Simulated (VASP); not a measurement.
# Energy of KF along an even scaling of the cell

System: KF (Pm-3m, 2 atoms in the cell).
Method: Kohn-Sham DFT of a periodic cell, PBE, VASP PAW PBE potentials, recommended, no spin polarisation (VASP 6.6.1).

The 7 runs differ only in the geometry, by an even scaling of the cell at fixed fractional positions. The structure derives from a Materials Project entry.

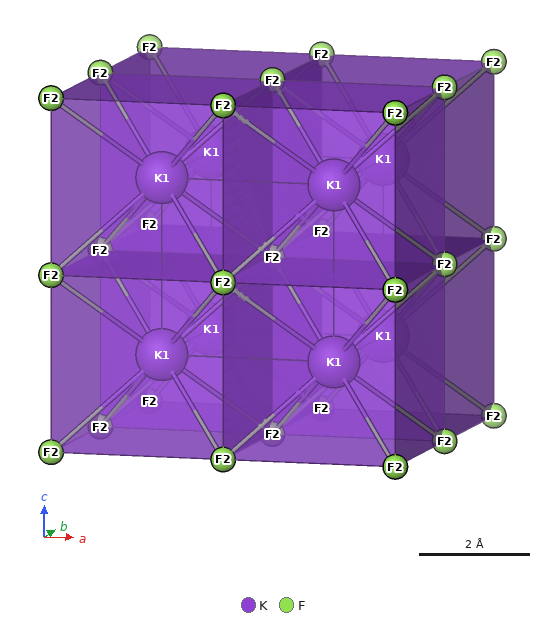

Figure 1. The structure of run 4 (polyhedral view of the cell of the calculation, seen slightly off an axis; polyhedra are completed across the faces of the cell; atoms are numbered from 1 in the order of the input).

**INCAR of run 4**
```
ALGO     = Normal         # electronic algorithm
EDIFF    = 1E-7           # SCF threshold, eV
ENCUT    = 520            # plane-wave cutoff, eV
GGA      = PE             # functional
ISIF     = 2              # what is computed and relaxed
ISMEAR   = -1             # smearing method
LASPH    = T              # aspherical terms in the spheres
LCHARG   = F              # write CHGCAR
LREAL    = F              # projectors in reciprocal space
LWAVE    = F              # write WAVECAR
NBANDS   = 15             # bands
NELM     = 100            # most SCF steps
PREC     = Accurate       # precision mode
SIGMA    = 0.05           # smearing width, eV
```

**KPOINTS of run 4**
```
k-points
0
Gamma
  8 8 8
```

**POSCAR of run 4**
```
KF
1.0
    3.2589550000      0.0000000000      0.0000000000
    0.0000000000      3.2589550000      0.0000000000
    0.0000000000      0.0000000000      3.2589550000
K F
1 1
Direct
    0.0000000000      0.0000000000      0.0000000000
    0.5000000000      0.5000000000      0.5000000000
```

Command:
```bash
cat potpaw_PBE.64/K_sv/POTCAR potpaw_PBE.64/F/POTCAR > POTCAR
mpirun -np 1 vasp_std > vasp.out
```

Lattice vectors (Å) and fractional positions of run 4:
```
   3.258955    0.000000    0.000000
   0.000000    3.258955    0.000000
   0.000000    0.000000    3.258955
K   0.000000  0.000000  0.000000
F   0.500000  0.500000  0.500000
```

Run 6 has the same physical settings and fractional positions; its lattice vectors (Å) are:
```
   3.301841    0.000000    0.000000
   0.000000    3.301841    0.000000
   0.000000    0.000000    3.301841
```

**Results, with one run withheld**

```tsv
run	volume per atom (Å³)	free energy per atom, from the lowest run given (meV)	pressure (GPa)	gap on the mesh (eV)
1	16.268	8.86	2.40	6.70
2	16.614	4.12	1.50	6.54
3	16.960	1.24	0.72	6.40
4	17.306	0.00	−0.01	6.26
5	17.652	0.23	−0.63	6.12
6	17.999	?	?	?
7	18.345	4.47	−1.71	5.88
```

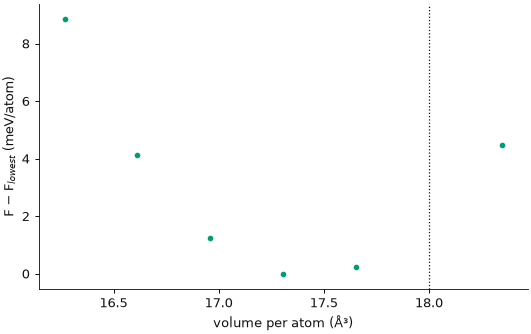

Figure 2. Free energy per atom of the runs given; the dotted line marks run 6.

Estimate the energy of run 6 from the others.

A cubic polynomial in V^(−2/3) (the Birch–Murnaghan form), fitted to the 6 runs given, misses them by under 0.01 meV per atom. With x = V^(−2/3) − 0.15026 Å⁻², it reads F = 0.30672 + 530.2 x + 1.8379e+05 x² + 5.302e+05 x³ (meV per atom). At run 6 it gives 1.77 meV per atom, and the run itself gives 1.77. The slope of the fit gives a pressure −dF/dV of −0.99 GPa there, and the run prints −1.20 GPa. The two needn't agree exactly: the fit is approximate, and the printed stress carries an error of its own. The fit has its minimum at 17.420 Å³ per atom, where V d²F/dV² gives 32.9 GPa: the bulk modulus at this level, since symmetry fixes the shape and the positions. The gap on the mesh goes, without turning, from 6.70 eV in run 1 to 5.88 eV in run 7; run 6 has 6.00 eV. These are gaps of this functional on this mesh, which can miss the band edges; they aren't the measured gap.

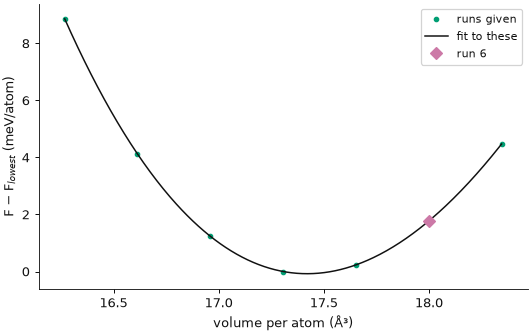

Figure 3. The fit and the withheld run.

**OSZICAR and lines of OUTCAR (run 6)**
```
N       E                     dE             d eps       ncg     rms          rms(c)
DAV:   1     0.105019604287E+03    0.10502E+03   -0.83540E+03  1050   0.105E+03
DAV:   2    -0.529121791697E+01   -0.11031E+03   -0.10251E+03  1407   0.279E+02
DAV:   3    -0.922353217129E+01   -0.39323E+01   -0.39209E+01  1282   0.474E+01
DAV:   4    -0.932636886674E+01   -0.10284E+00   -0.10281E+00  1476   0.717E+00
DAV:   5    -0.932840697342E+01   -0.20381E-02   -0.20381E-02  1387   0.824E-01    0.594E+00
DAV:   6    -0.816527026627E+01    0.11631E+01   -0.28965E+00  1099   0.132E+01    0.359E+00
DAV:   7    -0.811617714670E+01    0.49093E-01   -0.63836E-02  1304   0.224E+00    0.189E+00
DAV:   8    -0.808908158322E+01    0.27096E-01   -0.44307E-02  1239   0.216E+00    0.263E-01
DAV:   9    -0.808983491143E+01   -0.75333E-03   -0.26137E-03  1237   0.506E-01    0.113E-01
DAV:  10    -0.809006725305E+01   -0.23234E-03   -0.35919E-04  1246   0.184E-01    0.826E-02
DAV:  11    -0.809010330172E+01   -0.36049E-04   -0.50249E-05  1247   0.748E-02    0.169E-02
DAV:  12    -0.809010018300E+01    0.31187E-05   -0.68632E-06  1327   0.312E-02    0.321E-03
DAV:  13    -0.809010003250E+01    0.15051E-06   -0.68294E-07  1275   0.812E-03    0.790E-04
DAV:  14    -0.809009996057E+01    0.71922E-07   -0.42165E-08  1001   0.244E-03
   1 F= -.80901000E+01 E0= -.80901000E+01  d E =-.346754E-10
[... from OUTCAR:]
  free energy    TOTEN  =        -8.09009996 eV
  energy without entropy =       -8.09009996  energy(sigma->0) =       -8.09009996
 E-fermi :  -1.0183     XC(G=0):  -8.8362     alpha+bet : -8.7775
  free  energy   TOTEN  =        -8.0900999606 eV
  energy  without entropy=       -8.0900999605  energy(sigma->0) =       -8.09009996
```

Wall times with 2 atoms in the input: PBE single point, 7.9 s; PBE equation of state (6 runs), 14 to 36 s each. They ran on one MPI rank of Intel Xeon Platinum 8375C (Ice Lake). This isn't a like-for-like benchmark. The hosts were shared with other jobs, which can slow a run.
